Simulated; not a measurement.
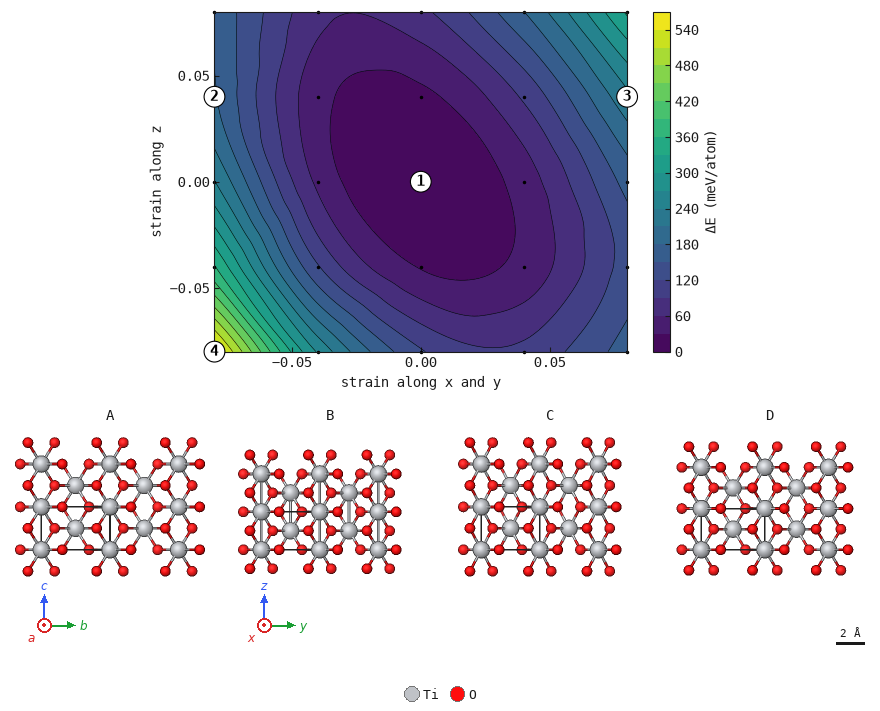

Energy scan for solid TiO₂ (P4_2/mnm), in which the cell is strained equally along x and y and separately along z, with the atoms kept at their fractional coordinates. x, y and z are the Cartesian axes of the input. The map is interpolated between the computed points (dots). The frames are shuffled; each belongs to one numbered point. A ball-and-stick model of the cell of the calculation, repeated 1 × 2 × 2 with one cell outlined, seen along the a axis.

Computed with an electronic-structure code, DFT PBE+U, scalar-relativistic, plane waves, PAW. (plane-wave cutoff 420 eV; k-point mesh 6 × 6 × 10; occupations gaussian; smearing width 0.05 eV; U Ti 4.0 eV; no spin polarisation). Energies (free energies at the smearing named) are counted from the relaxed crystal.

Which frame belongs to which numbered point?

Point 1 is frame D, at (0.000, 0.000) and 0 meV/atom; 2 is frame C, at (−0.080, 0.040) and 184 meV/atom; 3 is frame A, at (0.080, 0.040) and 232 meV/atom; 4 is frame B, at (−0.080, −0.080) and 565 meV/atom. In pairs of (strain along x and y; strain along z): the lowest computed point lies at (0.000, 0.000) (0 meV/atom), the highest at (−0.080, −0.080) (565 meV/atom). The valley is tilted: raising the in-plane strain is made harder by raising the strain along z. Over the ranges scanned the energy rises more along the first axis, the in-plane strain. The pressure runs from −31.1 GPa at (0.080, 0.080) to 94.1 GPa at (−0.080, −0.080).

Run times: 25 of the runs behind this (PBE+U single point; inputs of 6 atoms) took 11 to 18 s of wall time each (median 13 s), on 2 threads of Intel Xeon at 2.5 GHz (Skylake/Cascade Lake). Launch command: `dft run input.yaml --threads 2 --pin off --max-ram 5120MiB --backend cpu --events-out ev --progress --plain --runs-dir out`. The hosts were shared with other jobs. The program was a development build.
